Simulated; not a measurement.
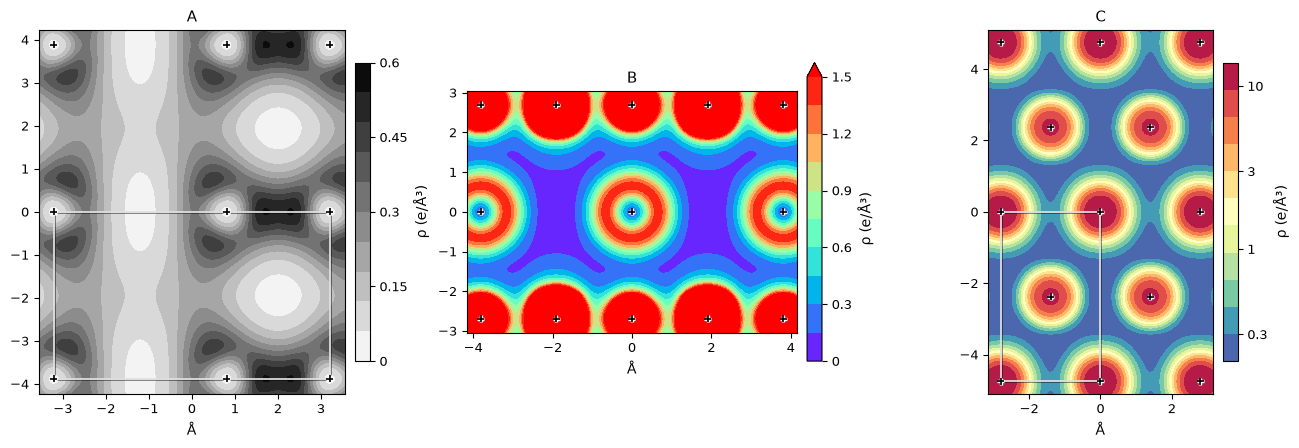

The valence electron density of 3 systems, each on a plane through atoms (crosses mark nuclei in the plane).

The calculation used an electronic-structure code, Kohn-Sham DFT of a periodic cell, PBEsol, built-in PAW.

System 1: BaRuO$_{3}$, the (110) plane of the conventional cell. Space group Pm-3m; a cell that goes back to a database of computed crystals (as listed there, or changed since), not necessarily the ambient phase; computed pressure about 30 GPa in this cell.

System 2: TiPd, the (011) plane of the conventional cell. Space group P4/mmm; a cell that goes back to a database of computed crystals (as listed there, or changed since), not necessarily the ambient phase.

```cif
data_structure
_symmetry_space_group_name_H-M 'P 1'
_symmetry_Int_Tables_number 1
_cell_length_a 2.7958
_cell_length_b 2.7958
_cell_length_c 3.8398
_cell_angle_alpha 90.000
_cell_angle_beta 90.000
_cell_angle_gamma 90.000
_cell_volume 30.01
loop_
_atom_site_label
_atom_site_type_symbol
_atom_site_fract_x
_atom_site_fract_y
_atom_site_fract_z
_atom_site_occupancy
Pd1 Pd 0.50000 0.50000 0.50000 1
Ti1 Ti 0.00000 0.00000 0.00000 1
```

System 3: Si, the (11̄0) plane of the conventional cell. Space group P6₃/mmc; a cell that goes back to a database of computed crystals (as listed there, or changed since), not necessarily the ambient phase; computed pressure about −4 GPa in this cell.

```xyz
4
Lattice="3.8817 0.0000 0.0000 -1.9409 3.3617 0.0000 0.0000 0.0000 6.4160" Properties=species:S:1:pos:R:3 pbc="T T T"
Si    1.9409    1.1205    6.0117
Si    0.0000    2.2411    2.8037
Si    1.9409    1.1205    3.6122
Si    0.0000    2.2411    0.4043
```

> Which map belongs to which system?

Panel A is system 3, Si: the plane holds Si. Si–Si (2.40 Å): ρ is about 0.53 e/Å³ halfway. Panel B is system 1, BaRuO$_{3}$: the plane holds Ba, Ru and O. Ru–O (1.91 Å): ρ at the midpoint is about 0.98 e/Å³. Panel C is system 2, TiPd: the plane holds Pd and Ti. Ti–Pd (2.76 Å): ρ is about 0.28 e/Å³ halfway.

Wall time of the runs: PBEsol single point (2 runs, 2 to 4 atoms), 2.4 to 3.9 s each; PBEsol cell relaxation (5 atoms), 32 s. They ran on one thread of Intel Xeon at 2.3 GHz. Launch command: `dft run input.yaml --threads 1 --pin off --max-ram 3584MiB --backend cpu --events-out ev --progress --plain --runs-dir out`. The times give a sense of scale, and aren't a controlled comparison. The hosts were shared, and the program was a development build.
